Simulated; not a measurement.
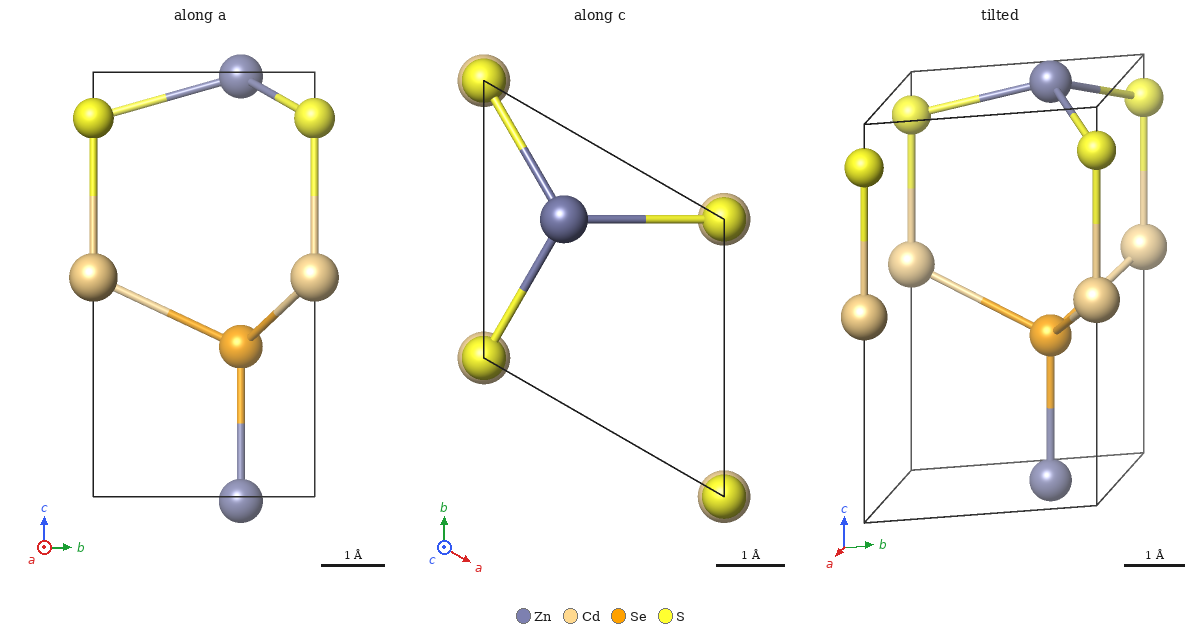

The structure above is drawn in ball-and-stick style and viewed along the a axis, along the c axis and slightly off an axis. The conventional unit cell is outlined; an atom on or near a face, edge or corner is repeated at each equivalent position.

Size of the cell: a = 4.11 Å, b = 4.11 Å, c = 6.83 Å, α = 90.00°, β = 90.00°, γ = 120.00°.

**What is the formula unit?**

ZnCdSeS. The cell holds 1 Zn, 1 Cd, 1 Se, 1 S, counting shared atoms by their share.

**State the space group and its number.**

P3m1 (No. 156), with Zn on 1b, Cd on 1a, Se on 1b and S on 1a.

**Describe the environment of the Se atoms.**

Each Se has three Cd and one Zn in a distorted tetrahedral arrangement (about 2.6 Å to Cd, 2.5 Å to Zn).

**What extended units do the bonds make?**

The bonds build a three-dimensional framework.

Provenance: a structure listed in the Materials Project. The atoms were relaxed in a fixed cell with DFT PBE, scalar-relativistic, plane waves, PAW.

Timing: the PBE relaxation behind this (4 atoms in its input) took 2.8 min on one thread of Arm Neoverse N1, with a peak memory of 0.62 GiB. The host was shared, so the time is rough. The program was a development build.
